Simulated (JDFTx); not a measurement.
# Band-structure run of SnS$_{2}$

System: SnS$_{2}$ (P-3m1, 3 atoms in the cell).
Method: Kohn-Sham DFT of a periodic cell, PBEsol, PseudoDojo-SR-PBEsol-0.4.1-standard, no spin polarisation (JDFTx 1.7.0 (patched build)).

The structure derives from an entry of the Crystallography Open Database.

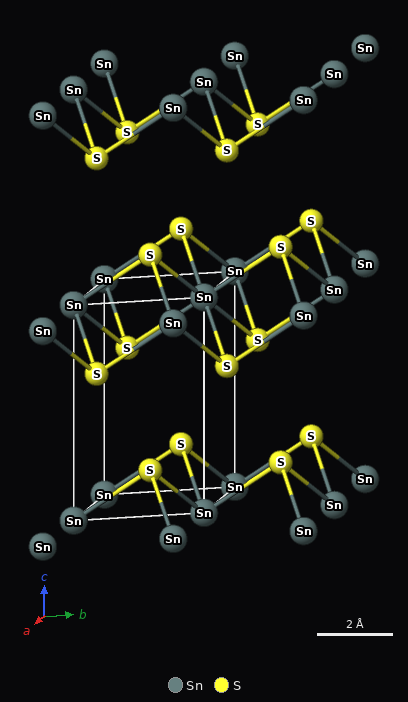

The input geometry (ball-and-stick view of the cell of the calculation, repeated 2 × 2 × 2, seen slightly off an axis).

**Input**
```
include SnS2.lattice
coords-type Lattice
include SnS2.ionpos

ion-species pseudo/Sn.upf
ion-species pseudo/S.upf
elec-cutoff 36 288
elec-ex-corr gga-PBEsol
elec-smearing Fermi 0.0018374661
elec-n-bands 19
electronic-minimize nIterations 30 energyDiffThreshold 1e-06
davidson-band-ratio 1.3
forces-output-coords Cartesian
include path.kpoints
symmetries none
fix-electron-density run.$VAR

dump-name bands.$VAR
dump End Ecomponents EigStats BandEigs Kpoints Forces
```

**File SnS2.lattice**
```
lattice \
    6.8767133675    -3.4383566838     0.0000000000 \
    0.0000000000     5.9554084709     0.0000000000 \
    0.0000000000     0.0000000000    11.0889128993
```

**File SnS2.ionpos**
```
ion Sn     0.0000000000     0.0000000000     0.0000000000 1
ion S      0.6666666667     0.3333333333     0.7500000000 1
ion S      0.3333333333     0.6666666667     0.2500000000 1
```

**File path.kpoints**
```
kpoint +0.0000000000 +0.0000000000 +0.0000000000 0.020000000000
kpoint +0.0833333333 +0.0000000000 +0.0000000000 0.020000000000
kpoint +0.1666666667 +0.0000000000 +0.0000000000 0.020000000000
kpoint +0.2500000000 +0.0000000000 +0.0000000000 0.020000000000
kpoint +0.3333333333 +0.0000000000 +0.0000000000 0.020000000000
kpoint +0.4166666667 +0.0000000000 +0.0000000000 0.020000000000
kpoint +0.5000000000 +0.0000000000 +0.0000000000 0.020000000000
kpoint +0.4444444444 +0.1111111111 +0.0000000000 0.020000000000
kpoint +0.3888888889 +0.2222222222 +0.0000000000 0.020000000000
kpoint +0.3333333333 +0.3333333333 +0.0000000000 0.020000000000
kpoint +0.2916666667 +0.2916666667 +0.0000000000 0.020000000000
kpoint +0.2500000000 +0.2500000000 +0.0000000000 0.020000000000
kpoint +0.2083333333 +0.2083333333 +0.0000000000 0.020000000000
kpoint +0.1666666667 +0.1666666667 +0.0000000000 0.020000000000
kpoint +0.1250000000 +0.1250000000 +0.0000000000 0.020000000000
kpoint +0.0833333333 +0.0833333333 +0.0000000000 0.020000000000
kpoint +0.0416666667 +0.0416666667 +0.0000000000 0.020000000000
kpoint +0.0000000000 +0.0000000000 +0.0000000000 0.020000000000
kpoint +0.0000000000 +0.0000000000 +0.1666666667 0.020000000000
kpoint +0.0000000000 +0.0000000000 +0.3333333333 0.020000000000
kpoint +0.0000000000 +0.0000000000 +0.5000000000 0.020000000000
kpoint +0.0714285714 +0.0000000000 +0.5000000000 0.020000000000
kpoint +0.1428571429 +0.0000000000 +0.5000000000 0.020000000000
kpoint +0.2142857143 +0.0000000000 +0.5000000000 0.020000000000
kpoint +0.2857142857 +0.0000000000 +0.5000000000 0.020000000000
kpoint +0.3571428571 +0.0000000000 +0.5000000000 0.020000000000
kpoint +0.4285714286 +0.0000000000 +0.5000000000 0.020000000000
kpoint +0.5000000000 +0.0000000000 +0.5000000000 0.020000000000
kpoint +0.4583333333 +0.0833333333 +0.5000000000 0.020000000000
kpoint +0.4166666667 +0.1666666667 +0.5000000000 0.020000000000
kpoint +0.3750000000 +0.2500000000 +0.5000000000 0.020000000000
kpoint +0.3333333333 +0.3333333333 +0.5000000000 0.020000000000
kpoint +0.2962962963 +0.2962962963 +0.5000000000 0.020000000000
kpoint +0.2592592593 +0.2592592593 +0.5000000000 0.020000000000
kpoint +0.2222222222 +0.2222222222 +0.5000000000 0.020000000000
kpoint +0.1851851852 +0.1851851852 +0.5000000000 0.020000000000
kpoint +0.1481481481 +0.1481481481 +0.5000000000 0.020000000000
kpoint +0.1111111111 +0.1111111111 +0.5000000000 0.020000000000
kpoint +0.0740740741 +0.0740740741 +0.5000000000 0.020000000000
kpoint +0.0370370370 +0.0370370370 +0.5000000000 0.020000000000
kpoint +0.0000000000 +0.0000000000 +0.5000000000 0.020000000000
kpoint +0.5000000000 +0.0000000000 +0.5000000000 0.020000000000
kpoint +0.5000000000 +0.0000000000 +0.3750000000 0.020000000000
kpoint +0.5000000000 +0.0000000000 +0.2500000000 0.020000000000
kpoint +0.5000000000 +0.0000000000 +0.1250000000 0.020000000000
kpoint +0.5000000000 +0.0000000000 +0.0000000000 0.020000000000
kpoint +0.3333333333 +0.3333333333 +0.0000000000 0.020000000000
kpoint +0.3333333333 +0.3333333333 +0.1666666667 0.020000000000
kpoint +0.3333333333 +0.3333333333 +0.3333333333 0.020000000000
kpoint +0.3333333333 +0.3333333333 +0.5000000000 0.020000000000
```

Run on 1 thread of Arm Neoverse V2, 24 GiB of memory available, shared host.

Launched with:
```bash
jdftx -c 1 -i bands.in -o bands.out
```

**Log**
```
*************** JDFTx 1.7.0 (patched build) ***************

Input parsed successfully to the following command list (including defaults):
[... the input with its defaults ...]

---------- Initializing the Grid ----------
R =
[      6.87671     -3.43836            0  ]
[            0      5.95541            0  ]
[            0            0      11.0889  ]
unit cell volume = 454.131
G =
[    0.91369   0.527519         -0  ]
[          0    1.05504          0  ]
[          0         -0   0.566619  ]
Minimum fftbox size, Smin = [  56  56  88  ]
Chosen fftbox size, S = [  56  56  90  ]

---------- Initializing tighter grid for wavefunction operations ----------
R =
[      6.87671     -3.43836            0  ]
[            0      5.95541            0  ]
[            0            0      11.0889  ]
unit cell volume = 454.131
G =
[    0.91369   0.527519         -0  ]
[          0    1.05504          0  ]
[          0         -0   0.566619  ]
Minimum fftbox size, Smin = [  40  40  60  ]
Chosen fftbox size, S = [  40  40  60  ]

---------- Exchange Correlation functional ----------
Initalized PBEsol GGA exchange.
Initalized PBEsol GGA correlation.

---------- Setting up pseudopotentials ----------
Width of ionic core gaussian charges (only for fluid interactions / plotting) set to 0

Reading pseudopotential file 'pseudo/Sn.upf':
  'Sn' pseudopotential, 'PBESOL' functional
  Generated using ONCVPSP code by D. R. Hamann
  14 valence electrons, 3 orbitals, 6 projectors, 1001 radial grid points, with lMax = 2
    4D    l: 2   occupation: 10.0   eigenvalue: -0.947846
    5S    l: 0   occupation:  2.0   eigenvalue: -0.389375
    5P    l: 1   occupation:  2.0   eigenvalue: -0.136297
  Core radius for overlap checks: 2.33 bohrs.

Reading pseudopotential file 'pseudo/S.upf':
  'S' pseudopotential, 'PBESOL' functional
  Generated using ONCVPSP code by D. R. Hamann
  6 valence electrons, 2 orbitals, 6 projectors, 1001 radial grid points, with lMax = 2
    3S    l: 0   occupation:  2.0   eigenvalue: -0.631879
    3P    l: 1   occupation:  4.0   eigenvalue: -0.256451
  Core radius for overlap checks: 1.58 bohrs.

Initialized 2 species with 3 total atoms.

Folded 50 k-points by 1x1x1 to 50 k-points.

---------- Setting up k-points, bands, fillings ----------
No reducable k-points.
Computing the number of bands and number of electrons
Calculating initial fillings.
nElectrons:  26.000000   nBands: 19   nStates: 50

----- Setting up reduced wavefunction bases (one per k-point) -----
average nbasis = 4682.400 , ideal nbasis = 4685.211

---------- Setting up ewald sum ----------
Optimum gaussian width for ewald sums = 2.553389 bohr.
Real space sum over 1521 unit cells with max indices [  6  6  4  ]
Reciprocal space sum over 2873 terms with max indices [  6  6  8  ]

---------- Allocating electronic variables ----------
Reading n from file 'run.n' ... done
Initializing wave functions:  linear combination of atomic orbitals
Note: number of bands (19) exceeds available atomic orbitals (17)

----------- Band structure minimization -------------
Minimization will be done independently for each quantum number.

---- Minimization of quantum number:     0  [ +0.0000000 +0.0000000 +0.0000000 ]  0.040000000 ----
BandDavidson: Iter:   0  Eband: +0.068063728628097
BandDavidson: Iter:   1  Eband: +0.044179206092759  dEband: -2.388452e-02
BandDavidson: Iter:   2  Eband: +0.038991371107944  dEband: -5.187835e-03
BandDavidson: Iter:   3  Eband: +0.037267785191703  dEband: -1.723586e-03
[... 850 lines of inner loops ...]
BandDavidson: Iter:  13  Eband: +0.028204484055749  dEband: -1.227672e-06
BandDavidson: Iter:  14  Eband: +0.028203791614380  dEband: -6.924414e-07
BandDavidson: Converged (dEband<1.000000e-06)
	FillingsUpdate:  mu: +0.273029377  nElectrons: 26.000000

Dumping 'bands.eigStats' ...
	eMin: -0.524894 at state 41 ( [ +0.500000 +0.000000 +0.500000 ] spin 0 )
	HOMO: +0.247870 at state 16 ( [ +0.041667 +0.041667 +0.000000 ] spin 0 )
	mu  : +0.273029
	LUMO: +0.296647 at state 42 ( [ +0.500000 +0.000000 +0.375000 ] spin 0 )
	eMax: +0.636907 at state 26 ( [ +0.428571 +0.000000 +0.500000 ] spin 0 )
	HOMO-LUMO gap: +0.048777
	Optical gap  : +0.067831 at state 17 ( [ +0.000000 +0.000000 +0.000000 ] spin 0 )
Done!
```

**Key numbers**

```csv
quantity,value
outcome,converged
space group (tolerance 0.01 Å),P-3m1 (164)
electrons treated,26
gap on the band path,1.33 eV
wall time,51 s
peak memory,0.15 GiB
```
